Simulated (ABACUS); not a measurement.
Electronic-structure run, with input and output: ScTe (part 1 of 2)

- system: ScTe (P1, 4 atoms in the cell)
- method: Kohn-Sham DFT of a periodic cell, LDA-PW92, PseudoDojo NC SR 0.4.1 LDA standard, no spin polarisation (ABACUS 3.10.1)

The structure derives from an entry of the Crystallography Open Database. It belongs to a series of runs on one base structure; here: bands on the converged density.

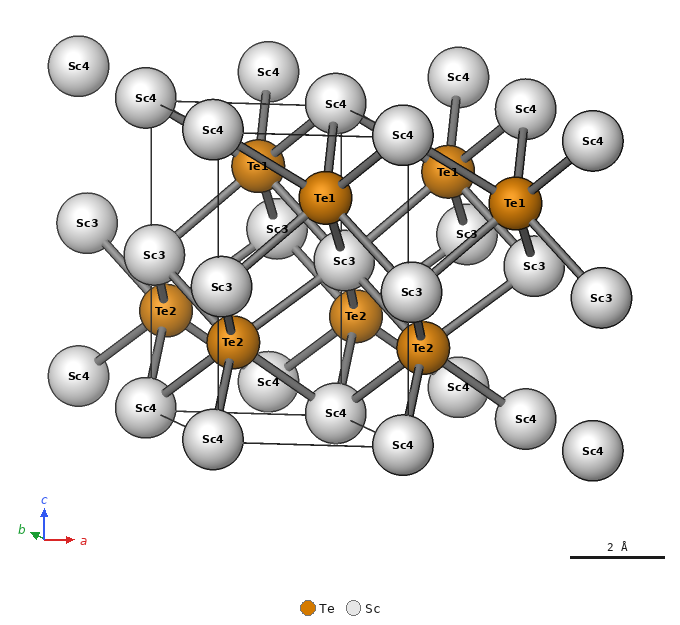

The structure as given in the input (ball-and-stick view of the cell of the calculation, repeated 2 × 2 × 1, seen slightly off an axis; atoms are numbered from 1 in the order of the input).

**Summary**

```tsv
quantity	value
outcome	converged
space group (tolerance 0.01 Å)	P1 (1)
electrons treated	54
Fermi energy of the self-consistent step	12.009 eV
hardware	4 threads of Intel Xeon (Granite Rapids), 64 GiB of memory available, shared host
```

**Input file**
```
INPUT_PARAMETERS
suffix              ScTe
calculation         nscf
basis_type          pw
pseudo_dir          ./
symmetry            -1
dft_functional      LDA_X+LDA_C_PW
ecutwfc             83.0
pseudo_rcut         10
nspin               1
nbands              39
ks_solver           dav
smearing_method     gauss
smearing_sigma      0.00734986
scf_thr             1e-08
scf_nmax            100
mixing_type         broyden
mixing_beta         0.7
init_chg            file
pw_diag_thr         1e-07
out_band            1
kpar                4
```

**File STRU**
```
ATOMIC_SPECIES
Te 127.6000 Te.upf
Sc 44.9559 Sc.upf

LATTICE_CONSTANT
1.8897261246

LATTICE_VECTORS
4.1220000000 0.0000000000 0.0000000000
-2.0610000000 3.5697567144 0.0000000000
0.0000000000 0.0000000000 6.7350000000

ATOMIC_POSITIONS
Direct

Te
0.0
2
0.6810120000 0.3319110000 0.7670370000 1 1 1
0.3108390000 0.6571050000 0.2604860000 1 1 1

Sc
0.0
2
0.0283470000 0.0331800000 0.4992720000 1 1 1
-0.0290740000 -0.0013260000 0.0084160000 1 1 1
```

**File KPT**
```
K_POINTS
12
Line
0.00000000 0.00000000 0.00000000 10 // G
0.50000000 0.00000000 0.00000000 10 // M
0.33333333 0.33333333 0.00000000 10 // K
0.00000000 0.00000000 0.00000000 10 // G
0.00000000 0.00000000 0.50000000 10 // A
0.50000000 0.00000000 0.50000000 10 // L
0.33333333 0.33333333 0.50000000 10 // H
0.00000000 0.00000000 0.50000000 1 // A
0.50000000 0.00000000 0.50000000 10 // L
0.50000000 0.00000000 0.00000000 1 // M
0.33333333 0.33333333 0.00000000 10 // K
0.33333333 0.33333333 0.50000000 1 // H
```

Launch command:
```bash
OMP_NUM_THREADS=1 mpirun -np 4 abacus > log
```

**What the program printed**
```
ABACUS v3.10.1

               Atomic-orbital Based Ab-initio Computation at UStc

 ------------------------------------------------------------------------------------

 READING GENERAL INFORMATION
                           global_out_dir = OUT.ScTe/
                           global_in_card = INPUT
                               pseudo_dir = ./
                              orbital_dir =
                                    DSIZE = 4
                                    GSIZE = 1

 READING UNITCELL INFORMATION
                                    ntype = 2
                  lattice constant (Bohr) = 1.88973
              lattice constant (Angstrom) = 1

 READING ATOM TYPE 1
                               atom label = Te
                      L=0, number of zeta = 1
                      L=1, number of zeta = 1
                      L=2, number of zeta = 1
             number of atom for this type = 2

 READING ATOM TYPE 2
                               atom label = Sc
                      L=0, number of zeta = 1
                      L=1, number of zeta = 1
                      L=2, number of zeta = 1
             number of atom for this type = 2

                        TOTAL ATOM NUMBER = 4
DIRECT COORDINATES
    atom                   x                   y                   z     mag                  vx                  vy                  vz
taud_Te1            0.6810120000        0.3319110000        0.7670370000  0.0000        0.0000000000        0.0000000000        0.0000000000
taud_Te2            0.3108390000        0.6571050000        0.2604860000  0.0000        0.0000000000        0.0000000000        0.0000000000
taud_Sc1            0.0283470000        0.0331800000        0.4992720000  0.0000        0.0000000000        0.0000000000        0.0000000000
taud_Sc2            0.9709260000        0.9986740000        0.0084160000  0.0000        0.0000000000        0.0000000000        0.0000000000

                          Volume (Bohr^3) = 668.776
                             Volume (A^3) = 99.1023

 Lattice vectors: (Cartesian coordinate: in unit of a_0)
               +4.122                  +0                  +0
               -2.061            +3.56976                  +0
                   +0                  +0              +6.735
 Reciprocal vectors: (Cartesian coordinate: in unit of 2 pi/a_0)
            +0.242601           +0.140066                  -0
                   -0           +0.280131                  -0
                   +0                  -0           +0.148478
 The esolver type has been set to : ksdft_pw

                PAO radial cut off (Bohr) = 10

 Read in pseudopotential file is Te.upf
                     pseudopotential type = NC
          exchange-correlation functional = SLAPWNOGXNOGC
                 nonlocal core correction = 1
                        valence electrons = 16
                                     lmax = 2
                           number of zeta = 3
                     number of projectors = 6
                           L of projector = 0
                           L of projector = 0
                           L of projector = 1
                           L of projector = 1
                           L of projector = 2
                           L of projector = 2
 XC functional updated to : LDA_X+LDA_C_PW
          exchange-correlation functional = LDA_X+LDA_C_PW
                PAO radial cut off (Bohr) = 10

 Read in pseudopotential file is Sc.upf
                     pseudopotential type = NC
          exchange-correlation functional = SLAPWNOGXNOGC
                 nonlocal core correction = 1
                        valence electrons = 11
                                     lmax = 2
                           number of zeta = 4
                     number of projectors = 6
                           L of projector = 0
                           L of projector = 0
                           L of projector = 1
                           L of projector = 1
                           L of projector = 2
                           L of projector = 2
 XC functional updated to : LDA_X+LDA_C_PW
          exchange-correlation functional = LDA_X+LDA_C_PW
     initial pseudo atomic orbital number = 38

 SETUP THE ELECTRONS NUMBER
            electron number of element Te = 16
      total electron number of element Te = 32
            electron number of element Sc = 11
      total electron number of element Sc = 22
            AUTOSET number of electrons:  = 54
                           occupied bands = 27
                                   NBANDS = 39
                                   NLOCAL = 36

%%%%%%%%%%%%%%%%%%%%%%%%%%%%%%%%%%%%%%%%%%%%%%%%%%%%%%%%%%%%%%%%%%%%%%%%%%%%%%%%%%%%%%%%%%%%%%%%%%%%%%%%%%
 Warning: the number of valence electrons in pseudopotential > 6 for Te: [Kr] 4d10 5s2 5p4
 Warning: the number of valence electrons in pseudopotential > 3 for Sc: [Ar] 3d1 4s2
 Pseudopotentials with additional electrons can yield (more) accurate outcomes, but may be less efficient.
 If you're confident that your chosen pseudopotential is appropriate, you can safely ignore this warning.
%%%%%%%%%%%%%%%%%%%%%%%%%%%%%%%%%%%%%%%%%%%%%%%%%%%%%%%%%%%%%%%%%%%%%%%%%%%%%%%%%%%%%%%%%%%%%%%%%%%%%%%%%%

 SETUP THE PLANE WAVE BASIS
 energy cutoff for charge/potential (unit:Ry) = 332
            fft grid for charge/potential = [ 45, 45, 75 ]
                        fft grid division = [ 1, 1, 1 ]
        big fft grid for charge/potential = [ 45, 45, 75 ]
                                     nbxx = 151875
                                     nrxx = 151875

 SETUP PLANE WAVES FOR CHARGE/POTENTIAL
                    number of plane waves = 68293
                         number of sticks = 1393

 PARALLEL PW FOR CHARGE/POTENTIAL
     PROC   COLUMNS(POT)             PW
        1           1393          68293
 --------------- sum -------------------
        1           1393          68293
                            number of |g| = 3058
                                  max |g| = 29.9917
                                  min |g| = 0

----------- Double Check Mixing Parameters Begin ------------
mixing_type: broyden
mixing_beta: 0.7
mixing_gg0: 1
mixing_gg0_min: 0.1
mixing_ndim: 8
----------- Double Check Mixing Parameters End ------------

 SETUP K-POINTS
                                    nspin = 1
                                   nkstot = 93
K-POINTS DIRECT COORDINATES
 KPOINTS    DIRECT_X    DIRECT_Y    DIRECT_Z  WEIGHT
       1  0.00000000  0.00000000  0.00000000  1.0000
       2  0.05000000  0.00000000  0.00000000  1.0000
       3  0.10000000  0.00000000  0.00000000  1.0000
       4  0.15000000  0.00000000  0.00000000  1.0000
       5  0.20000000  0.00000000  0.00000000  1.0000
       6  0.25000000  0.00000000  0.00000000  1.0000
       7  0.30000000  0.00000000  0.00000000  1.0000
       8  0.35000000  0.00000000  0.00000000  1.0000
       9  0.40000000  0.00000000  0.00000000  1.0000
      10  0.45000000  0.00000000  0.00000000  1.0000
      11  0.50000000  0.00000000  0.00000000  1.0000
      12  0.48333333  0.03333333  0.00000000  1.0000
      13  0.46666667  0.06666667  0.00000000  1.0000
      14  0.45000000  0.10000000  0.00000000  1.0000
      15  0.43333333  0.13333333  0.00000000  1.0000
      16  0.41666666  0.16666666  0.00000000  1.0000
      17  0.40000000  0.20000000  0.00000000  1.0000
      18  0.38333333  0.23333333  0.00000000  1.0000
      19  0.36666666  0.26666666  0.00000000  1.0000
      20  0.35000000  0.30000000  0.00000000  1.0000
      21  0.33333333  0.33333333  0.00000000  1.0000
      22  0.30000000  0.30000000  0.00000000  1.0000
      23  0.26666666  0.26666666  0.00000000  1.0000
      24  0.23333333  0.23333333  0.00000000  1.0000
      25  0.20000000  0.20000000  0.00000000  1.0000
      26  0.16666666  0.16666666  0.00000000  1.0000
      27  0.13333333  0.13333333  0.00000000  1.0000
      28  0.10000000  0.10000000  0.00000000  1.0000
      29  0.06666667  0.06666667  0.00000000  1.0000
      30  0.03333333  0.03333333  0.00000000  1.0000
[... 63 further k points ...]

           k-point number in this process = 24
       minimum distributed K point number = 23

[... K-POINTS CARTESIAN COORDINATES: 24 rows ...]

[... K-POINTS DIRECT COORDINATES: 24 rows ...]

 SETUP PLANE WAVES FOR WAVE FUNCTIONS
     energy cutoff for wavefunc (unit:Ry) = 83
              fft grid for wave functions = [ 45, 45, 75 ]
                    number of plane waves = 10125
                         number of sticks = 379

 PARALLEL PW FOR WAVE FUNCTIONS
     PROC   COLUMNS(POT)             PW
        1            379          10125
 --------------- sum -------------------
        1            379          10125

 SETUP NONLOCAL PSEUDOPOTENTIALS IN PLANE WAVE BASIS
 Te non-local projectors:
 projector 1 L=0
 projector 2 L=0
 projector 3 L=1
 projector 4 L=1
 projector 5 L=2
 projector 6 L=2
 Sc non-local projectors:
 projector 1 L=0
 projector 2 L=0
 projector 3 L=1
 projector 4 L=1
 projector 5 L=2
 projector 6 L=2
      TOTAL NUMBER OF NONLOCAL PROJECTORS = 72

 Init Non-Local PseudoPotential table :
 Init Non-Local-Pseudopotential done.

                                     npwx = 8593

 Make real space PAO into reciprocal space.
       max mesh points in Pseudopotential = 1001
     dq(describe PAO in reciprocal space) = 0.01
                                    max q = 1098

 number of pseudo atomic orbitals for Te is 3
WARNING: norm of atomic wavefunction # 3 of atomic type Te is 0.999978, renormalized

 number of pseudo atomic orbitals for Sc is 4
WARNING: norm of atomic wavefunction # 3 of atomic type Sc is 0.999941, renormalized
WARNING: norm of atomic wavefunction # 4 of atomic type Sc is 0.999462, renormalized

 -------------------------------------------
 NONSELF-CONSISTENT
 -------------------------------------------
                                 init_chg = file
 try to read charge from file
 Read in the charge density: OUT.ScTe//ScTe-CHARGE-DENSITY.restart

 PW ALGORITHM --------------- ION=   1  ELEC=   1--------------------------------
```
